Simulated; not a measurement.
**C: geometry relaxation (part 3 of 3)**

Continued. System: C (slab, 8 atoms in the cell). Method: DFT PBEsol, scalar-relativistic, plane waves, PAW, no spin polarisation; cutoff 420 eV, 12×12×1 k-mesh, Gaussian smearing of 0.05 eV. The structure derives from an entry of the Crystallography Open Database. The input holds or restrains some coordinates. It belongs to a series of runs on one base structure; here: clean slab, lower half held.

Geometry of the input (Å; fractional positions):
```
2.4988  0.0000  0.0000
-1.2494  2.1640  0.0000
0.0000  0.0000  23.7639
C  0.3333  0.6667  0.3577
C  0.6667  0.3333  0.3797
C  0.6667  0.3333  0.4452
C  0.3333  0.6667  0.4672
C  0.3333  0.6667  0.5328
C  0.6667  0.3333  0.5548
C  0.6667  0.3333  0.6203
C  0.3333  0.6667  0.6423
```

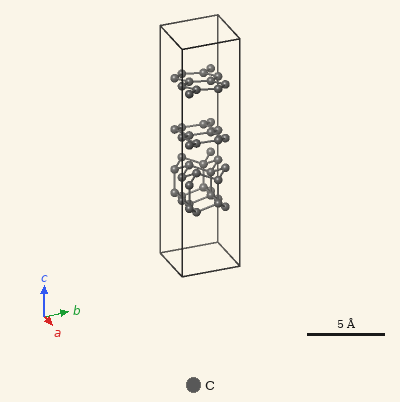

The geometry at step 14 of the log (ball-and-stick view of the 3 × 2 repeat of the cell, with the vacuum cut short, seen slightly off an axis).

Output, continued
```
  k-point 18: bands = ["-12.3043", "-11.3276", "-11.1270", "-11.1254", "-11.0955", "-11.0953", "-9.0288", "-9.0004", "-8.9211", "-8.8919", "-8.4222", "-6.1949", "-4.0309", "-0.0438", "1.1564", "1.2270", "1.4548", "1.4665", "2.7669", "7.3177", "10.5476", "10.8681", "11.8268", "13.4081"]
--- Relaxed structure (24 steps of the walk, 24 accepted, 0 SCFs on fresh bases) ---
  F+E_penalty+E_count = -1969.08831666 eV   max|allowed force component| = 5.478e-3 eV/Å
  atoms:
    - { symbol: C, position: [0.33333333333333326, 0.6666666666666666, 0.3576858743] }
    - { symbol: C, position: [0.6666666666666667, 0.3333333333333333, 0.37967786480000004] }
    - { symbol: C, position: [0.6666666666666667, 0.3333333333333333, 0.4452312946] }
    - { symbol: C, position: [0.33333333333333326, 0.6666666666666666, 0.4672232851] }
    - { symbol: C, position: [0.33333333333333326, 0.6666666666666666, 0.5852097371515478] }
    - { symbol: C, position: [0.6666666666666667, 0.3333333333333333, 0.5858441122711546] }
    - { symbol: C, position: [0.6666666666666667, 0.3333333333333333, 0.7464953988965066] }
    - { symbol: C, position: [0.3333333333333333, 0.6666666666666666, 0.7464991410251188] }
```

Trajectory as extended XYZ (Å, eV, eV/Å), 12 of the 24 frames kept, from step=1 to step=24
```
8
Lattice="2.4988 0.0000 0.0000 -1.2494 2.1640 0.0000 0.0000 0.0000 23.7639" Properties=species:S:1:pos:R:3:forces:R:3 step=1 energy=-1967.95691
C     0.0000    1.4427    8.5000    0.0000   0.0000   3.5607
C     1.2494    0.7213    9.0226    0.0000   0.0000  -4.5381
C     1.2494    0.7213   10.5804    0.0000   0.0000   1.3474
C     0.0000    1.4427   11.1030    0.0000   0.0000  -0.6871
C     0.0000    1.4427   12.6608    0.0000   0.0000   0.6871
C     1.2494    0.7213   13.1835    0.0000   0.0000  -1.3477
C     1.2494    0.7213   14.7413    0.0000   0.0000   4.5392
C     0.0000    1.4427   15.2639    0.0000   0.0000  -3.5623
8
Lattice="2.4988 0.0000 0.0000 -1.2494 2.1640 0.0000 0.0000 0.0000 23.7639" Properties=species:S:1:pos:R:3:forces:R:3 step=3 energy=-1968.50775
C     0.0000    1.4427    8.5000    0.0000   0.0000   3.3829
C     1.2494    0.7213    9.0226    0.0000   0.0000  -4.3375
C     1.2494    0.7213   10.5804    0.0000   0.0000   1.2965
C     0.0000    1.4427   11.1030    0.0000   0.0000  -0.9702
C     0.0000    1.4427   12.6644    0.0000   0.0000   1.4518
C     1.2494    0.7213   13.1587    0.0000   0.0000  -0.8137
C     1.2494    0.7213   14.9640    0.0000   0.0000   0.4432
C     0.0000    1.4427   15.2390    0.0000   0.0000  -0.4569
8
Lattice="2.4988 0.0000 0.0000 -1.2494 2.1640 0.0000 0.0000 0.0000 23.7639" Properties=species:S:1:pos:R:3:forces:R:3 step=5 energy=-1968.61757
C     0.0000    1.4427    8.5000    0.0000   0.0000   3.3978
C     1.2494    0.7213    9.0226    0.0000   0.0000  -4.5226
C     1.2494    0.7213   10.5804    0.0000   0.0000   2.0895
C     0.0000    1.4427   11.1030    0.0000   0.0000  -0.7925
C     0.0000    1.4427   12.7537    0.0000   0.0000   0.0675
C     1.2494    0.7213   13.1704    0.0000   0.0000  -0.7823
C     1.2494    0.7213   15.1790    0.0000   0.0000   0.1467
C     0.0000    1.4427   15.3320    0.0000   0.0000   0.3935
8
Lattice="2.4988 0.0000 0.0000 -1.2494 2.1640 0.0000 0.0000 0.0000 23.7639" Properties=species:S:1:pos:R:3:forces:R:3 step=7 energy=-1968.73545
C     0.0000    1.4427    8.5000    0.0000   0.0000   3.3831
C     1.2494    0.7213    9.0226    0.0000   0.0000  -4.6082
C     1.2494    0.7213   10.5804    0.0000   0.0000   2.8032
C     0.0000    1.4427   11.1030    0.0000   0.0000  -1.2611
C     0.0000    1.4427   12.8377    0.0000   0.0000  -0.3169
C     1.2494    0.7213   13.1719    0.0000   0.0000  -0.8037
C     1.2494    0.7213   15.4635    0.0000   0.0000  -0.0188
C     0.0000    1.4427   15.5080    0.0000   0.0000   0.8224
8
Lattice="2.4988 0.0000 0.0000 -1.2494 2.1640 0.0000 0.0000 0.0000 23.7639" Properties=species:S:1:pos:R:3:forces:R:3 step=9 energy=-1968.90629
C     0.0000    1.4427    8.5000    0.0000   0.0000   3.4703
C     1.2494    0.7213    9.0226    0.0000   0.0000  -4.7567
C     1.2494    0.7213   10.5804    0.0000   0.0000   3.3189
C     0.0000    1.4427   11.1030    0.0000   0.0000  -1.9446
C     0.0000    1.4427   12.9030    0.0000   0.0000  -0.2087
C     1.2494    0.7213   13.1714    0.0000   0.0000  -0.3429
C     1.2494    0.7213   15.7643    0.0000   0.0000   0.3394
C     0.0000    1.4427   15.7993    0.0000   0.0000   0.1235
8
Lattice="2.4988 0.0000 0.0000 -1.2494 2.1640 0.0000 0.0000 0.0000 23.7639" Properties=species:S:1:pos:R:3:forces:R:3 step=11 energy=-1969.00567
C     0.0000    1.4427    8.5000    0.0000   0.0000   3.5920
C     1.2494    0.7213    9.0226    0.0000   0.0000  -4.8463
C     1.2494    0.7213   10.5804    0.0000   0.0000   3.5568
C     0.0000    1.4427   11.1030    0.0000   0.0000  -2.4106
C     0.0000    1.4427   12.9449    0.0000   0.0000  -0.0284
C     1.2494    0.7213   13.1728    0.0000   0.0000   0.0175
C     1.2494    0.7213   16.1491    0.0000   0.0000   0.4141
C     0.0000    1.4427   16.1787    0.0000   0.0000  -0.2945
8
Lattice="2.4988 0.0000 0.0000 -1.2494 2.1640 0.0000 0.0000 0.0000 23.7639" Properties=species:S:1:pos:R:3:forces:R:3 step=14 energy=-1969.03625
C     0.0000    1.4427    8.5000    0.0000   0.0000   3.7422
C     1.2494    0.7213    9.0226    0.0000   0.0000  -5.0659
C     1.2494    0.7213   10.5804    0.0000   0.0000   4.2693
C     0.0000    1.4427   11.1030    0.0000   0.0000  -3.0103
C     0.0000    1.4427   13.0803    0.0000   0.0000  -0.0656
C     1.2494    0.7213   13.2456    0.0000   0.0000   0.1178
C     1.2494    0.7213   16.6653    0.0000   0.0000  -0.0052
C     0.0000    1.4427   16.6663    0.0000   0.0000   0.0177
8
Lattice="2.4988 0.0000 0.0000 -1.2494 2.1640 0.0000 0.0000 0.0000 23.7639" Properties=species:S:1:pos:R:3:forces:R:3 step=16 energy=-1969.03994
C     0.0000    1.4427    8.5000    0.0000   0.0000   3.8602
C     1.2494    0.7213    9.0226    0.0000   0.0000  -5.2490
C     1.2494    0.7213   10.5804    0.0000   0.0000   4.7422
C     0.0000    1.4427   11.1030    0.0000   0.0000  -3.3928
C     0.0000    1.4427   13.1976    0.0000   0.0000   0.0074
C     1.2494    0.7213   13.3265    0.0000   0.0000   0.0297
C     1.2494    0.7213   16.9083    0.0000   0.0000  -0.0602
C     0.0000    1.4427   16.9055    0.0000   0.0000   0.0626
8
Lattice="2.4988 0.0000 0.0000 -1.2494 2.1640 0.0000 0.0000 0.0000 23.7639" Properties=species:S:1:pos:R:3:forces:R:3 step=18 energy=-1969.05956
C     0.0000    1.4427    8.5000    0.0000   0.0000   4.0205
C     1.2494    0.7213    9.0226    0.0000   0.0000  -5.7712
C     1.2494    0.7213   10.5804    0.0000   0.0000   5.5533
C     0.0000    1.4427   11.1030    0.0000   0.0000  -3.9436
C     0.0000    1.4427   13.4338    0.0000   0.0000   0.0449
C     1.2494    0.7213   13.4991    0.0000   0.0000   0.0978
C     1.2494    0.7213   17.2973    0.0000   0.0000  -0.1843
C     0.0000    1.4427   17.2868    0.0000   0.0000   0.1825
8
Lattice="2.4988 0.0000 0.0000 -1.2494 2.1640 0.0000 0.0000 0.0000 23.7639" Properties=species:S:1:pos:R:3:forces:R:3 step=20 energy=-1969.08200
C     0.0000    1.4427    8.5000    0.0000   0.0000   4.2045
C     1.2494    0.7213    9.0226    0.0000   0.0000  -5.8667
C     1.2494    0.7213   10.5804    0.0000   0.0000   5.7389
C     0.0000    1.4427   11.1030    0.0000   0.0000  -4.1286
C     0.0000    1.4427   13.6659    0.0000   0.0000   0.0993
C     1.2494    0.7213   13.7043    0.0000   0.0000  -0.0492
C     1.2494    0.7213   17.4932    0.0000   0.0000  -0.0080
C     0.0000    1.4427   17.4930    0.0000   0.0000   0.0076
8
Lattice="2.4988 0.0000 0.0000 -1.2494 2.1640 0.0000 0.0000 0.0000 23.7639" Properties=species:S:1:pos:R:3:forces:R:3 step=22 energy=-1969.08792
C     0.0000    1.4427    8.5000    0.0000   0.0000   4.3019
C     1.2494    0.7213    9.0226    0.0000   0.0000  -5.8779
C     1.2494    0.7213   10.5804    0.0000   0.0000   5.7750
C     0.0000    1.4427   11.1030    0.0000   0.0000  -4.2054
C     0.0000    1.4427   13.8691    0.0000   0.0000  -0.0072
C     1.2494    0.7213   13.8860    0.0000   0.0000   0.0080
C     1.2494    0.7213   17.6368    0.0000   0.0000  -0.0420
C     0.0000    1.4427   17.6343    0.0000   0.0000   0.0482
8
Lattice="2.4988 0.0000 0.0000 -1.2494 2.1640 0.0000 0.0000 0.0000 23.7639" Properties=species:S:1:pos:R:3:forces:R:3 step=24 energy=-1969.08832
C     0.0000    1.4427    8.5000    0.0000   0.0000   4.3102
C     1.2494    0.7213    9.0226    0.0000   0.0000  -5.8791
C     1.2494    0.7213   10.5804    0.0000   0.0000   5.7787
C     0.0000    1.4427   11.1030    0.0000   0.0000  -4.2103
C     0.0000    1.4427   13.9068    0.0000   0.0000  -0.0055
C     1.2494    0.7213   13.9219    0.0000   0.0000   0.0050
C     1.2494    0.7213   17.7396    0.0000   0.0000  -0.0009
C     0.0000    1.4427   17.7397    0.0000   0.0000   0.0019
```

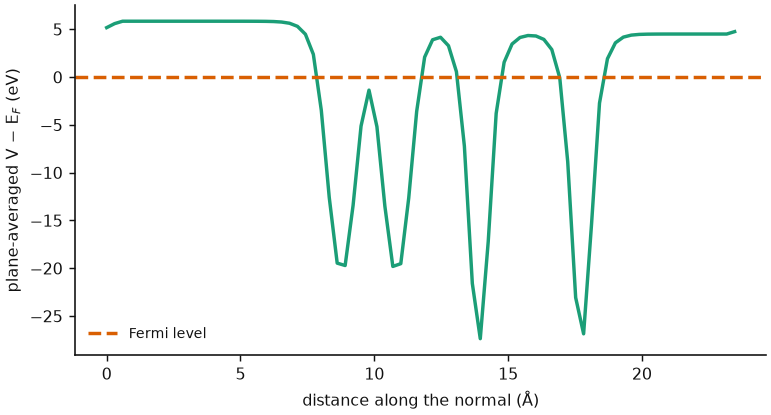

Plane average of the electrostatic potential energy of an electron across the cell, from the Fermi level. The vacuum level lies 4.50 eV above the Fermi level on the upper side and 5.84 eV on the lower.

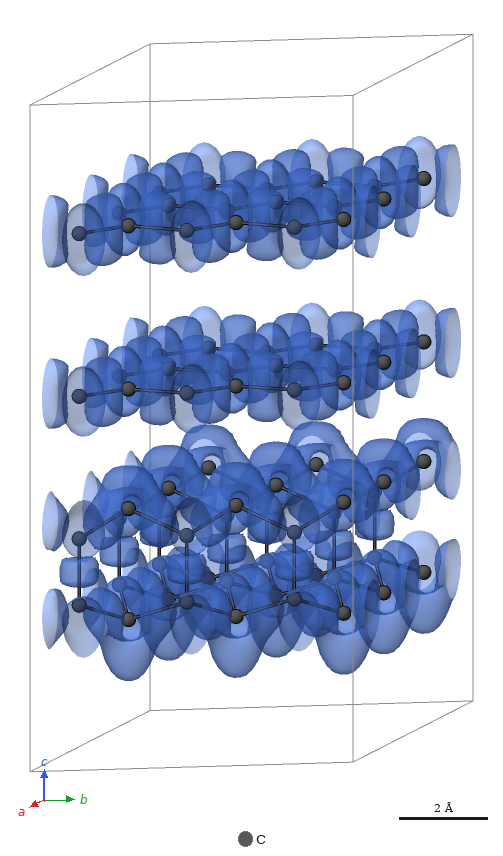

Isosurface of the electron localisation function at 0.7 (blue), seen slightly off an axis. Only the valence region is drawn (cores and ρ < 0.01 e/Å³ removed). Sticks mark near contacts. Values along some short contacts: The fields are those of the smooth PAW valence density.

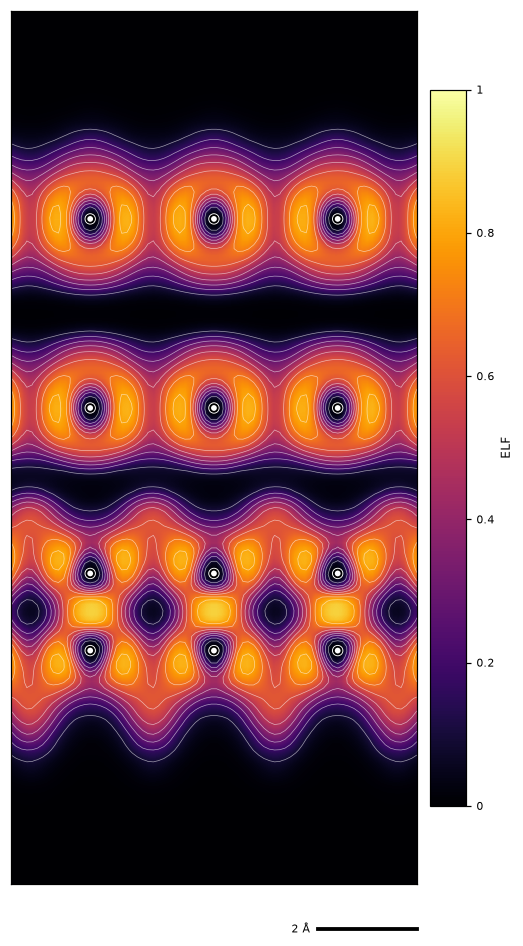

Electron localisation function on the (100) plane of the calculation cell, a cut from vacuum to vacuum. Circles mark the nuclei in the plane (C). Atoms in the plane: C. C–C (1.56 Å): the ELF peaks at about 0.90 between the atoms, which marks localised, shared-pair bonding.

Time and hardware: a run of the PBEsol relaxation behind this (8 atoms in its input) needed 4.2 min of wall time on 2 threads of AMD EPYC (Zen 3), with a peak memory of 0.38 GiB. The command was `dft run input.yaml --threads 2 --pin off --max-ram 5120MiB --backend cpu --events-out ev --progress --plain --runs-dir out`. The host was shared, so the time is rough. The program was a development build.
